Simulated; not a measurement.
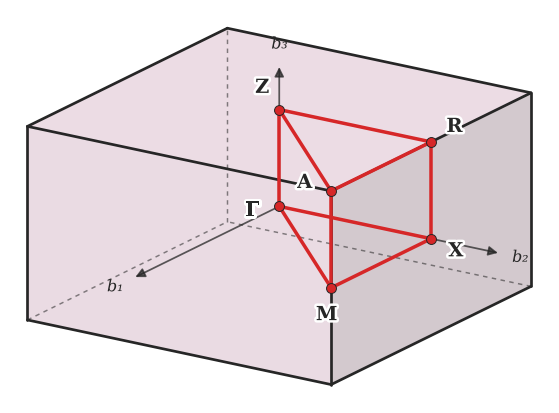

For ZrS, a calculation's input that goes back to an entry of the Crystallography Open Database (an earlier step may have relaxed or displaced it): the first Brillouin zone and its special points. Symmetry computed with spglib at a tolerance of 0.002 Å; standard conventional cell.

Space group P4/nmm, No. 129, origin choice 1; a = 3.550 Å, b = 3.550 Å, c = 6.310 Å, α = 90.00°, β = 90.00°, γ = 90.00°.

Labels and path follow the convention of Hinuma et al. (2017), as computed by seekpath; the arrows show the directions of the reciprocal primitive vectors b₁, b₂, b₃, in which coordinates are given; lengths include the factor 2π.

Question: List the special points with their coordinates and distances from Γ.

Answer:
```json
{"point": "Γ", "k₁": "0", "k₂": "0", "k₃": "0", "length of k (1/Å)": "0.000"}
{"point": "Z", "k₁": "0", "k₂": "0", "k₃": "1/2", "length of k (1/Å)": "0.498"}
{"point": "M", "k₁": "1/2", "k₂": "1/2", "k₃": "0", "length of k (1/Å)": "1.252"}
{"point": "A", "k₁": "1/2", "k₂": "1/2", "k₃": "1/2", "length of k (1/Å)": "1.347"}
{"point": "R", "k₁": "0", "k₂": "1/2", "k₃": "1/2", "length of k (1/Å)": "1.015"}
{"point": "X", "k₁": "0", "k₂": "1/2", "k₃": "0", "length of k (1/Å)": "0.885"}
```

Question: What is the zone's volume?

Answer: (2π)³ over the primitive cell's volume of 79.52 Å³: 3.12 Å⁻³.

Timing: the run behind this (4 atoms in its input) took 59 s of wall time on one thread (processor not recorded). The program was a development build.
